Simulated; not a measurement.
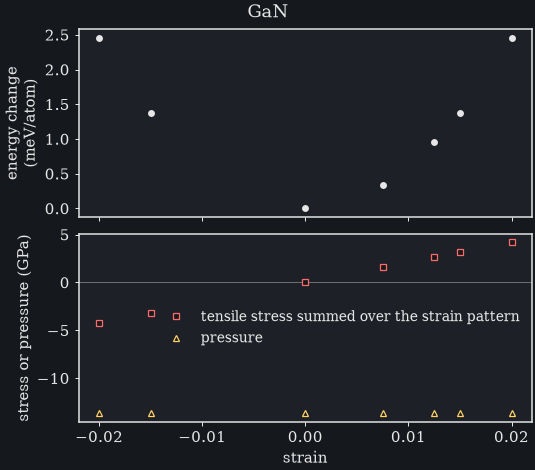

The plot gives the computed energy change, tensile stress summed over the strain pattern and pressure against strain for GaN, space group Fm-3m (No. 225).

Starting cell:
```xyz
2
Lattice="0.0000 2.1352 2.1352 2.1352 0.0000 2.1352 2.1352 2.1352 0.0000" Properties=species:S:1:pos:R:3 pbc="T T T"
Ga    0.0000    0.0000    0.0000
N     2.1352    2.1352    2.1352
```

Calculation: homogeneous strain of a crystal along one Voigt pattern with engineering shear, fractional coordinates fixed, by plane-wave density functional theory with PAW datasets, free energies less that of the undisturbed cell, pressure positive in compression; scalar-relativistic. Level: LDA, no spin polarisation.

- wave cutoff: 420 eV
- k mesh: 14×14×14
- occupations: Gaussian
- smearing width: 0.03 eV
- k shift: (0, 0, 0) (mesh steps)
- start: as given
- strain pattern: (0, 0, 0, 0, 1, 0) (xx yy zz yz xz xy with engineering shear)

The points at strain −0.015, −0.005, 0.01 and 0.02 follow from computed ones by symmetry.

The points at strain −0.0100, −0.0050, 0.0025, 0.0050, 0.0100 and 0.0175 are left out of the plot. What values does the calculation give there?

```csv
strain,energy change (meV/atom),tensile stress summed over the strain pattern (GPa),pressure (GPa)
-0.0100,0.62,-2.089,-13.657
-0.0050,0.15,-1.045,-13.663
0.0025,0.04,0.522,-13.665
0.0050,0.15,1.045,-13.663
0.0100,0.62,2.089,-13.657
0.0175,1.89,3.657,-13.638
```

Limits of the calculation: reference crystal is not relaxed.

Run times: 9 of the runs behind this (LDA single point; inputs of 2 atoms) took 2 to 7.2 s of wall time each (median 6.8 s), on one thread (processor not recorded). The program was a development build.
